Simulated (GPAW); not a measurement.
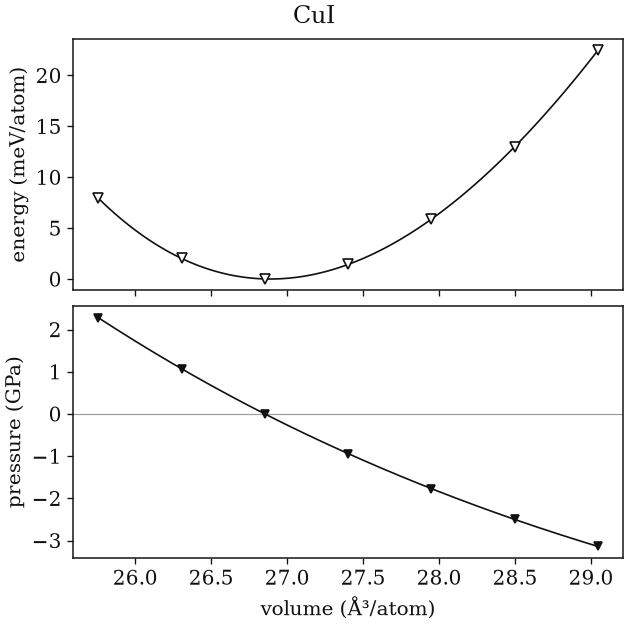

Plotted: energy and pressure against volume for CuI, space group P4/nmm (No. 129).

Cell as given: a = 4.090 Å, b = 4.090 Å, c = 6.551 Å, α = 90.00°, β = 90.00°, γ = 90.00°; 4 atoms.

Calculation (GPAW 26.7.0): PAW DFT in plane waves, on a grid or in atomic orbitals, no spin polarisation; energies at scaled volumes of the given cell, shape and fractions fixed, counted from the fit's minimum, third-order Birch-Murnaghan fit. Level: PBEsol.

```csv
setting,value
k mesh,7×7×4
occupations,Fermi–Dirac
smearing width,0.05 eV
potentials,PAW data sets made by gpaw setup for the functional
wave cutoff,600 eV
program settings,basis pw
```

> How stiff is the solid, and where is its volume at rest?

A third-order Birch–Murnaghan fit gives V0 = 26.89 Å³/atom, B0 = 48.8 GPa and B′ = 5.2.

> How does the pressure vary with volume?

It falls from 2.28 GPa at volume 25.76 Å³/atom to −3.14 GPa at 29.05 Å³/atom, and changes sign near 26.85 Å³/atom.

Caveats: the atomic fractions, and in a volume scan the shape, are frozen while scaling, which makes layered, chain and framework solids too stiff.

The PBEsol equation of state behind this (4 atoms in its input) needed 3.7 min of wall time on 4 MPI ranks of Arm Neoverse N1. The host was shared with other jobs, which can slow a run.
